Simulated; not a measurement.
**SiC (charge +1): single-point calculation**

The run: single-point calculation of SiC (slab, 12 atoms in the cell, total charge +1). Method and program: DFT PBE, scalar-relativistic, plane waves, PAW.

The structure derives from an entry of the Crystallography Open Database. It belongs to a series of runs on one base structure; here: total charge: 1.

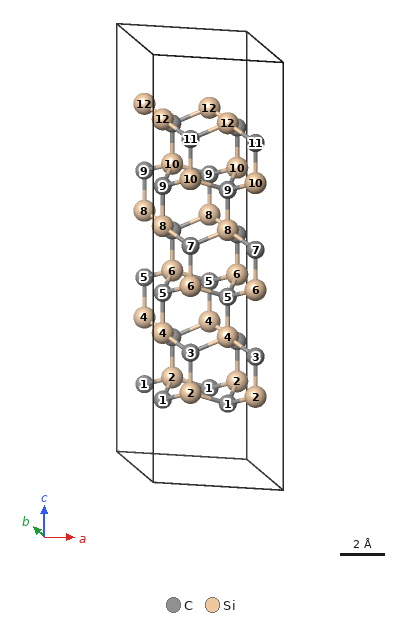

**Figure 1.** The structure as given in the input (ball-and-stick view of the 2 × 2 repeat of the cell, with the vacuum cut short, seen slightly off an axis; atoms are numbered from 1 in the order of the input). An atom can appear more than once, as a periodic image. Near neighbours in the periodic cell (some may lie outside the picture): C has 3 Si at 1.89 Å; Si has 4 C at 1.89 to 1.91 Å; C has 4 Si at 1.89 to 1.91 Å; Si has 3 C at 1.89 Å.

Input file:
```yaml
crystal:
  lattice:
    - [3.0917664104, 0.0, 0.0]
    - [-1.5458832052, 2.6775482539, 0.0]
    - [0.0, 0.0, 28.3148762731]
  atoms:
    - { symbol: C, position: [0.3333333333, 0.6666666667, 0.264878431] }
    - { symbol: Si, position: [0.6666666667, 0.3333333333, 0.2871219802] }
    - { symbol: C, position: [0.6666666667, 0.3333333333, 0.3544783487] }
    - { symbol: Si, position: [0.3333333333, 0.6666666667, 0.376721898] }
    - { symbol: C, position: [0.3333333333, 0.6666666667, 0.4440782665] }
    - { symbol: Si, position: [0.6666666667, 0.3333333333, 0.4663218158] }
    - { symbol: C, position: [0.6666666667, 0.3333333333, 0.5336781842] }
    - { symbol: Si, position: [0.3333333333, 0.6666666667, 0.5559217335] }
    - { symbol: C, position: [0.3333333333, 0.6666666667, 0.623278102] }
    - { symbol: Si, position: [0.6666666667, 0.3333333333, 0.6455216513] }
    - { symbol: C, position: [0.6666666667, 0.3333333333, 0.7128780198] }
    - { symbol: Si, position: [0.3333333333, 0.6666666667, 0.735121569] }
total_charge: 1
basis:
  ecutwfc: 420
kpoints:
  mp_grid: { grid: [9, 9, 1] }
hamiltonian:
  xc: pbe
scf:
  occupations: { method: gaussian, width: 0.05 }
  max_iter: 96
output:
  forces: true
  stress: true
  eigenvalues: true
efield:
  axis: 3
  dipole_correction: true
  ramp_width: 0.04
```

Launch command:
```bash
dft run input.yaml --threads 1 --pin off --max-ram 2560MiB --backend cpu --events-out ev --progress --plain --runs-dir out
```

Log:
```
Error: efield: with total_charge ≠ 0 without external_charges — the saw-weighted dipole of a charged cell depends on the ramp position (the isolated-slab reference a dipole correction restores does not exist for a charged slab), so the field energy is ill-defined under the jellium convention; neutralise the cell or drop the efield: block, which crystal.periodic lets a charged slab do
```

Outcome:

| quantity | value |
| --- | --- |
| outcome | refused by the program |
| hardware | 1 thread of Intel Xeon (Sapphire Rapids), 32 GiB of memory available, shared host |

What went wrong:

The program refused the input: “efield: with total_charge ≠ 0 without external_charges — the saw-weighted dipole of a charged cell depends on the ramp position (the isolated-slab reference a dipole correction restores does not exist for a charged slab), so the field energy is ill-defined under the jellium convention …”

Cost: the PBE single point behind this (12 atoms in its input) lasted 0.02 s of wall time on one thread of Intel Xeon Platinum 8488C (Sapphire Rapids). The machine was shared, so the time is rough. The program was a development build.
